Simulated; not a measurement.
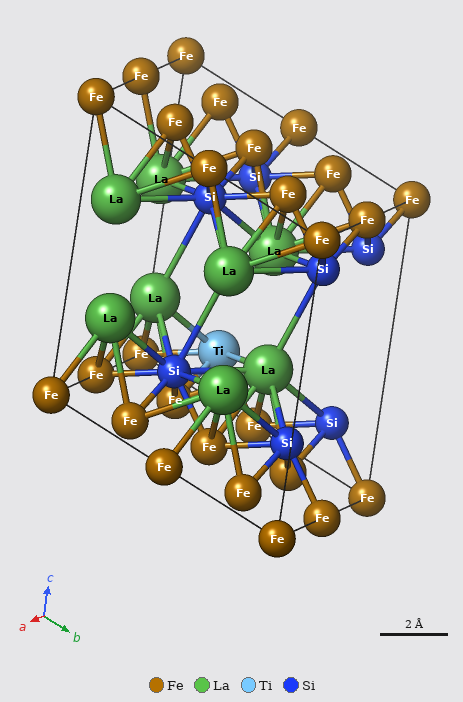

Fig. 1: The input geometry (ball-and-stick view of the cell of the calculation, seen slightly off an axis). An atom can appear more than once, as a periodic image.

## La$_{8}$TiFe$_{8}$Si$_{7}$: geometry relaxation (part 1 of 4)

System: La$_{8}$TiFe$_{8}$Si$_{7}$ (defect cell, 24 atoms in the cell).
Method: DFT r2SCAN, scalar-relativistic, plane waves, PAW, spin-polarised.

The structure derives from a Materials Project entry. It belongs to a series of runs on one base structure; here: Ti_Si, charge +0, atoms relaxed at the host's cell. Figures and captions count atoms from 1; the log counts them from 0 in places.

## The input
```yaml
crystal:
  lattice:
    - [0.0, -8.2407563236, 0.0]
    - [8.2407563236, 0.0, 0.0]
    - [-4.1203781618, 4.1203781618, 7.4101924974]
  atoms:
    - { symbol: Fe, position: [0.0, 0.5, 0.0], spin: 3.17 }
    - { symbol: Fe, position: [0.5, 0.5, 0.0], spin: 3.17 }
    - { symbol: Fe, position: [0.0, 0.0, 0.0], spin: 3.17 }
    - { symbol: Fe, position: [0.5, 0.0, 0.0], spin: 3.17 }
    - { symbol: Fe, position: [0.25, 0.25, 0.0], spin: 3.17 }
    - { symbol: Fe, position: [0.75, 0.25, 0.0], spin: 3.17 }
    - { symbol: Fe, position: [0.25, 0.75, 0.0], spin: 3.17 }
    - { symbol: Fe, position: [0.75, 0.75, 0.0], spin: 3.17 }
    - { symbol: La, position: [0.8380501801, 0.5880501801, 0.6761003602] }
    - { symbol: La, position: [0.3380501801, 0.5880501801, 0.6761003602] }
    - { symbol: La, position: [0.8380501801, 0.0880501801, 0.6761003602] }
    - { symbol: La, position: [0.3380501801, 0.0880501801, 0.6761003602] }
    - { symbol: La, position: [0.4119498199, 0.1619498199, 0.3238996398] }
    - { symbol: La, position: [0.9119498199, 0.1619498199, 0.3238996398] }
    - { symbol: La, position: [0.4119498199, 0.6619498199, 0.3238996398] }
    - { symbol: La, position: [0.9119498199, 0.6619498199, 0.3238996398] }
    - { symbol: Ti, position: [0.0949540536, 0.3449540536, 0.1899081072] }
    - { symbol: Si, position: [0.5949540536, 0.3449540536, 0.1899081072] }
    - { symbol: Si, position: [0.0949540536, 0.8449540536, 0.1899081072] }
    - { symbol: Si, position: [0.5949540536, 0.8449540536, 0.1899081072] }
    - { symbol: Si, position: [0.6550459464, 0.9050459464, 0.8100918928] }
    - { symbol: Si, position: [0.1550459464, 0.9050459464, 0.8100918928] }
    - { symbol: Si, position: [0.6550459464, 0.4050459464, 0.8100918928] }
    - { symbol: Si, position: [0.1550459464, 0.4050459464, 0.8100918928] }
basis:
  ecutwfc: 500
  xc_grid: 3
kpoints:
  mp_grid: { grid: [3, 3, 3], shift: [0.0, 0.0, 0.0] }
hamiltonian:
  xc: r2scan
scf:
  occupations: { method: gaussian, width: 0.05 }
  lower_state_search: "off"
output:
  forces: true
  stress: false
  eigenvalues: true
  populations: true
  write_density: true
  write_potential: true
  elf: true
  volumetric_format: npy
magnetization:
  spin_polarized: true
relax:
  adjacent_minimum: "off"
  f_tol: 0.03
  max_steps: 40
```

Run on 8 threads of Intel Xeon (Sapphire Rapids), 32 GiB of memory available, shared host.

Run as:
```bash
dft run input.yaml --threads 8 --pin off --max-ram 14336MiB --backend cpu --events-out ev --progress --plain --runs-dir out
```

## What the program printed
```
La: projections on atomic orbitals take those of the free atom [Kr 4d10] 4f0 5s2 5p6 5d1 6s2, of charge +0.00 (hamiltonian.pseudopotentials.projection_atoms); the dataset's partial waves leave at most 1.9e-5 of an orbital's norm unspanned inside its sphere
Engine: dft, x86_64-unknown-linux-gnu
Pseudopotentials: kind: paw
Pseudopotential: Fe, paw, valence charge 16, recommended cutoff 500 eV (meta_gga), Fe.paw
Pseudopotential: La, paw, valence charge 11, recommended cutoff 500 eV (meta_gga), La.paw
Pseudopotential: Ti, paw, valence charge 12, recommended cutoff 500 eV (meta_gga), Ti.paw
Pseudopotential: Si, paw, valence charge 4, recommended cutoff 500 eV (meta_gga), Si.paw
Functional definition: r2SCAN
  parameter k0 = 0.174
  parameter k1 = 0.065
  parameter a1 = 4.9479
  exchange = r2scan_x(k0 = k0, k1 = k1, a1 = a1)
  correlation = r2scan_c
Crystal: 24 atoms, lattice volume = 503.227 Å³
Basis set: ecut = 500 eV, 12783 PW (Γ), exchange–correlation on 192×192×216 points (27 copies of the dense FFT grid, shifted against one another)
Bands: 169, of which v1, the nominal top of the filled ones, is band 128 counted from 1 (127 counted from 0)
Symmetry: 8 space group operations
Space group: I4mm (ITA 107), of the structure as read, at distance tolerance 8.0e-5 Å
Magnetic group: BNS 107.227 (UNI 887), of the structure as read, at distance tolerance 8.0e-5 Å
k-points: 6 of 27 (time reversal used)
Non-local potential: Fe, projectors of the file, l = 0: 3, l = 1: 2, l = 2: 3, l = 3: 1
Non-local potential: La, projectors of the file, l = 0: 3, l = 1: 2, l = 2: 2, l = 3: 3
Non-local potential: Ti, projectors of the file, l = 0: 3, l = 1: 2, l = 2: 3, l = 3: 1
Non-local potential: Si, projectors of the file, l = 0: 2, l = 1: 2, l = 2: 2
PAW form: soft (Blöchl's): semilocal exchange-correlation on the pseudo side does not see the compensation charge
PAW frozen core: Fe, regenerated for the run's functional (the file was generated under x = pbe(κ = 0.804, μ = 0.2195149727645171), c = pbe(β = 0.06672455060314922))
PAW frozen core: La, regenerated for the run's functional (the file was generated under x = pbe(κ = 0.804, μ = 0.2195149727645171), c = pbe(β = 0.06672455060314922))
PAW frozen core: Ti, regenerated for the run's functional (the file was generated under x = pbe(κ = 0.804, μ = 0.2195149727645171), c = pbe(β = 0.06672455060314922))
PAW frozen core: Si, regenerated for the run's functional (the file was generated under x = pbe(κ = 0.804, μ = 0.2195149727645171), c = pbe(β = 0.06672455060314922))
PAW one-centre angular grid: Fe, 590 points (default); XC on 160 Gauss nodes
PAW one-centre angular grid: La, 974 points (default); XC on 160 Gauss nodes
PAW one-centre angular grid: Ti, 590 points (default); XC on 160 Gauss nodes
PAW one-centre angular grid: Si, 302 points (default); XC on 160 Gauss nodes
Initial density: superposition of atomic densities (chi_scale 0.1, normalization cell, long waves kept (reshape's long-wave potential 0.09 eV rms))
Starting moments: Σ|m| = 25.36 μB on 8 of 24 sites
Initial wavefunctions: pseudopotential atomic-orbital guess
Functional: x = r2scan, c = r2scan; τ floored in thin density (d = 2e-4 eV/Å³)
SCF iter   1: F=-92780.403265 eV  HF=-93002.257718 eV  |F-HF|=2.22e2  |Δ(HF+E_count)|=         —  Δρ=9.98e-2 (↑7.47e-2 ↓9.98e-2)  dr2=2.37e2  dr2_τ=3.82e-1  dr2_m=1.11e0  M=26.190 μB ∫|m|=29.378 μB  β_m=0.30  ethr=3.10e-3  ⟨swp⟩=7.4  Hψ=8822  notcnv=0  defer=11
preconditioner: auto → Kerker (q_TF=auto, 2.438 Å⁻¹)  [metal: Δε(μ)=0.007 eV  Ē_g=8.797 eV  σ=0.050 eV  W_gap=0.08  n_scr=128 (ndim 8)  ℏωp=21.5 eV  f_vac=0.000  D(μ)=22.67/eV (n_scr^D=202)]
spin=Collinear: Kerker preconditioning applied to the charge; magnetization (m = ρ↑ − ρ↓) channel mixes plain (no charge-response kernel on spin).
SCF iter   2: F=-92869.767712 eV  HF=-92995.388142 eV  |F-HF|=1.26e2  |Δ(HF+E_count)|=    6.87e0  Δρ=1.06e-1 (↑3.77e-2 ↓1.06e-1)  dr2=1.28e2  dr2_τ=4.38e-1  dr2_m=7.44e0  M=15.290 μB ∫|m|=18.964 μB  β_m=0.30  ethr=3.10e-3  ⟨swp⟩=9.2  Hψ=8516  notcnv=0  defer=268  κ⁻¹=1.0e0(r=1)
SCF iter   3: F=-92978.705881 eV  HF=-92988.524893 eV  |F-HF|=9.82e0  |Δ(HF+E_count)|=    6.86e0  Δρ=2.63e-2 (↑1.56e-2 ↓2.63e-2)  dr2=1.35e1  dr2_τ=1.83e-1  dr2_m=3.29e-1  M=22.675 μB ∫|m|=27.490 μB  β_m=0.30  ethr=3.10e-3  ⟨swp⟩=6.0  Hψ=5907  notcnv=0  defer=302  κ⁻¹=8.0e-3(r=2)
SCF iter   4: F=-92987.944165 eV  HF=-92989.255409 eV  |F-HF|=1.31e0  |Δ(HF+E_count)|=   7.31e-1  Δρ=1.33e-2 (↑1.14e-2 ↓1.33e-2)  dr2=3.09e0  dr2_τ=1.40e-2  dr2_m=2.11e-1  M=21.228 μB ∫|m|=26.654 μB  β_m=0.30  ethr=3.10e-3  ⟨swp⟩=3.5  Hψ=2633  notcnv=0  defer=278  κ⁻¹=8.2e-4(r=3)
SCF iter   5: F=-92989.117105 eV  HF=-92989.380894 eV  |F-HF|=2.64e-1  |Δ(HF+E_count)|=   1.25e-1  Δρ=1.03e-2 (↑9.87e-3 ↓1.03e-2)  dr2=1.63e0  dr2_τ=5.86e-3  dr2_m=1.57e-1  M=20.572 μB ∫|m|=26.582 μB  β_m=1.20  ethr=1.21e-3  ⟨swp⟩=3.2  Hψ=2085  notcnv=0  defer=279
Mixer restart at iter 5: flushing history
spin-set hold released at iteration 5 (the charge has settled, or the pull on large starting moments outlasts its swing): the magnetisation degrees of freedom join the quasi-Newton model from the next iteration; the mixer history was flushed
SCF iter   6: F=-92989.076369 eV  HF=-92989.708355 eV  |F-HF|=6.32e-1  |Δ(HF+E_count)|=   3.27e-1  Δρ=1.06e-2 (↑6.77e-3 ↓1.06e-2)  dr2=1.65e0  dr2_τ=8.49e-3  dr2_m=6.93e-2  M=18.946 μB ∫|m|=26.679 μB  β_m=1.20  ethr=6.38e-4  ⟨swp⟩=4.1  Hψ=2966  notcnv=0  defer=279  κ⁻¹=1.0e0(r=1)
SCF iter   7: F=-92989.781533 eV  HF=-92989.738096 eV  |F-HF|=4.34e-2  |Δ(HF+E_count)|=   2.97e-2  Δρ=6.29e-3 (↑5.66e-3 ↓6.29e-3)  dr2=7.87e-1  dr2_τ=4.18e-3  dr2_m=1.62e-2  M=18.842 μB ∫|m|=27.065 μB  β_m=1.20  ethr=6.38e-4  ⟨swp⟩=3.3  Hψ=2667  notcnv=0  defer=284  κ⁻¹=5.7e-2(r=2)
SCF iter   8: F=-92989.834235 eV  HF=-92989.911778 eV  |F-HF|=7.75e-2  |Δ(HF+E_count)|=   1.74e-1  Δρ=5.51e-3 (↑3.82e-3 ↓5.51e-3)  dr2=5.55e-1  dr2_τ=1.77e-3  dr2_m=1.94e-2  M=18.240 μB ∫|m|=27.600 μB  β_m=1.20  ethr=3.07e-4  ⟨swp⟩=4.2  Hψ=2699  notcnv=0  defer=283  κ⁻¹=4.4e-2(r=3)
SCF iter   9: F=-92990.041341 eV  HF=-92990.072960 eV  |F-HF|=3.16e-2  |Δ(HF+E_count)|=   1.61e-1  Δρ=3.48e-3 (↑2.32e-3 ↓3.48e-3)  dr2=2.28e-1  dr2_τ=6.84e-4  dr2_m=1.25e-2  M=17.207 μB ∫|m|=28.178 μB  β_m=1.20  ethr=2.17e-4  ⟨swp⟩=4.4  Hψ=2952  notcnv=0  defer=283  κ⁻¹=2.0e-2(r=4)
SCF iter  10: F=-92990.049549 eV  HF=-92990.186879 eV  |F-HF|=1.37e-1  |Δ(HF+E_count)|=   1.14e-1  Δρ=3.23e-3 (↑1.96e-3 ↓3.23e-3)  dr2=2.25e-1  dr2_τ=7.81e-4  dr2_m=8.63e-3  M=16.432 μB ∫|m|=28.585 μB  β_m=1.20  ethr=8.92e-5  ⟨swp⟩=3.8  Hψ=3250  notcnv=0  defer=288  κ⁻¹=9.9e-3(r=5)
SCF iter  11: F=-92990.125953 eV  HF=-92990.217603 eV  |F-HF|=9.16e-2  |Δ(HF+E_count)|=   3.07e-2  Δρ=2.41e-3 (↑1.84e-3 ↓2.41e-3)  dr2=1.67e-1  dr2_τ=3.42e-4  dr2_m=5.74e-3  M=16.230 μB ∫|m|=28.799 μB  β_m=1.20  ethr=8.80e-5  ⟨swp⟩=2.4  Hψ=2410  notcnv=0  defer=294  κ⁻¹=9.9e-4(r=6)
SCF iter  12: F=-92990.148218 eV  HF=-92990.225288 eV  |F-HF|=7.71e-2  |Δ(HF+E_count)|=   7.68e-3  Δρ=2.23e-3 (↑1.74e-3 ↓2.23e-3)  dr2=1.48e-1  dr2_τ=2.89e-4  dr2_m=4.68e-3  M=16.190 μB ∫|m|=28.862 μB  β_m=1.20  ethr=6.52e-5  ⟨swp⟩=1.2  Hψ=1833  notcnv=0  defer=294  κ⁻¹=5.4e-5(r=7)
SCF iter  13: F=-92990.228252 eV  HF=-92990.265736 eV  |F-HF|=3.75e-2  |Δ(HF+E_count)|=   4.04e-2  Δρ=1.75e-3 (↑1.15e-3 ↓1.75e-3)  dr2=7.49e-2  dr2_τ=2.28e-4  dr2_m=2.50e-3  M=16.043 μB ∫|m|=29.121 μB  β_m=1.20  ethr=5.78e-5  ⟨swp⟩=3.7  Hψ=2896  notcnv=0  defer=295  κ⁻¹=2.7e-5(r=8)
SCF iter  14: F=-92990.279009 eV  HF=-92990.278311 eV  |F-HF|=6.98e-4  |Δ(HF+E_count)|=   1.26e-2  Δρ=8.09e-4 (↑6.09e-4 ↓8.09e-4)  dr2=8.04e-3  dr2_τ=5.51e-5  dr2_m=9.49e-4  M=15.907 μB ∫|m|=29.399 μB  β_m=1.20  ethr=2.93e-5  ⟨swp⟩=4.2  Hψ=3301  notcnv=0  defer=294  κ⁻¹=1.0e-4(r=8)
SCF iter  15: F=-92990.283225 eV  HF=-92990.283912 eV  |F-HF|=6.87e-4  |Δ(HF+E_count)|=   5.60e-3  Δρ=3.95e-4 (↑3.45e-4 ↓3.95e-4)  dr2=4.32e-3  dr2_τ=8.74e-6  dr2_m=6.59e-5  M=15.928 μB ∫|m|=29.325 μB  β_m=1.20  ethr=3.14e-6  ⟨swp⟩=2.0  Hψ=3197  notcnv=0  defer=294  κ⁻¹=1.6e-4(r=8)
SCF iter  16: F=-92990.284109 eV  HF=-92990.284988 eV  |F-HF|=8.79e-4  |Δ(HF+E_count)|=   1.08e-3  Δρ=3.16e-4 (↑2.67e-4 ↓3.16e-4)  dr2=3.23e-3  dr2_τ=5.12e-6  dr2_m=4.37e-5  M=15.934 μB ∫|m|=29.304 μB  β_m=1.20  ethr=1.69e-6  ⟨swp⟩=2.0  Hψ=2240  notcnv=0  defer=294  κ⁻¹=1.9e-4(r=8)
SCF iter  17: F=-92990.285274 eV  HF=-92990.284687 eV  |F-HF|=5.88e-4  |Δ(HF+E_count)|=   3.02e-4  Δρ=2.85e-4 (↑2.85e-4 ↓2.38e-4)  dr2=1.36e-3  dr2_τ=6.91e-6  dr2_m=1.15e-4  M=15.971 μB ∫|m|=29.215 μB  β_m=1.20  ethr=1.26e-6  ⟨swp⟩=2.8  Hψ=3186  notcnv=0  defer=294  κ⁻¹=4.1e-4(r=8)
SCF iter  18: F=-92990.286491 eV  HF=-92990.286440 eV  |F-HF|=5.17e-5  |Δ(HF+E_count)|=   1.75e-3  Δρ=1.26e-4 (↑1.26e-4 ↓1.24e-4)  dr2=2.45e-4  dr2_τ=1.53e-6  dr2_m=3.26e-5  M=15.951 μB ∫|m|=29.248 μB  β_m=1.20  ethr=5.30e-7  ⟨swp⟩=3.0  Hψ=3507  notcnv=0  defer=294  κ⁻¹=3.7e-4(r=8)
SCF iter  19: F=-92990.286683 eV  HF=-92990.286686 eV  |F-HF|=3.12e-6  |Δ(HF+E_count)|=   2.47e-4  Δρ=7.47e-5 (↑6.19e-5 ↓7.47e-5)  dr2=1.04e-4  dr2_τ=3.92e-7  dr2_m=4.94e-6  M=15.937 μB ∫|m|=29.261 μB  β_m=1.20  ethr=9.56e-8  ⟨swp⟩=2.8  Hψ=3549  notcnv=0  defer=294  κ⁻¹=1.9e-4(r=8)
SCF iter  20: F=-92990.286741 eV  HF=-92990.286729 eV  |F-HF|=1.17e-5  |Δ(HF+E_count)|=   4.32e-5  Δρ=5.34e-5 (↑4.27e-5 ↓5.34e-5)  dr2=4.64e-5  dr2_τ=1.78e-7  dr2_m=1.16e-6  M=15.939 μB ∫|m|=29.254 μB  β_m=1.20  ethr=4.08e-8  ⟨swp⟩=2.0  Hψ=2398  notcnv=0  defer=294  κ⁻¹=7.8e-5(r=8)
SCF iter  21: F=-92990.286774 eV  HF=-92990.286764 eV  |F-HF|=9.30e-6  |Δ(HF+E_count)|=   3.48e-5  Δρ=3.49e-5 (↑2.89e-5 ↓3.49e-5)  dr2=1.64e-5  dr2_τ=8.27e-8  dr2_m=2.41e-7  M=15.939 μB ∫|m|=29.250 μB  ethr=8.79e-9  ⟨swp⟩=28.4  Hψ=25019  notcnv=0
SCF 1 converged in 21 iterations: F = -92990.286774 eV  dr2 = 1.64e-5
  greatest PAW one-centre occupation: 1.005 electrons in one spin orbital (limit 2), on the Fe atom at site 7 (counted from 0), in its partial waves of l = 1
relax step   1: F+E_penalty+E_count = -92990.28677364 eV  Δ(F+E_penalty+E_count) = +0.000e0 eV  max|allowed force component| = 8.214e-1 eV/Å  Δτ_max = 0.0000 Å  (21 SCF iters, dr2 threshold 2.25e-5 eV, accepted)
Initial density: handed on by an earlier stage of this run
Starting moments: Σ|m| = 25.36 μB on 8 of 24 sites; this step starts from the density that it was given
Initial wavefunctions: those handed on with the density
iter 1 solved again at ethr=1.50e-3 eV; its pass at ethr=3.10e-3 eV (dr2=3.84e0 eV) is discarded
```

The r2SCAN relaxation behind this (24 atoms in its input) took 4.5 min of wall time on 8 threads of Intel Xeon Platinum 8488C (Sapphire Rapids). The machine was shared with other jobs. The program was a development build.
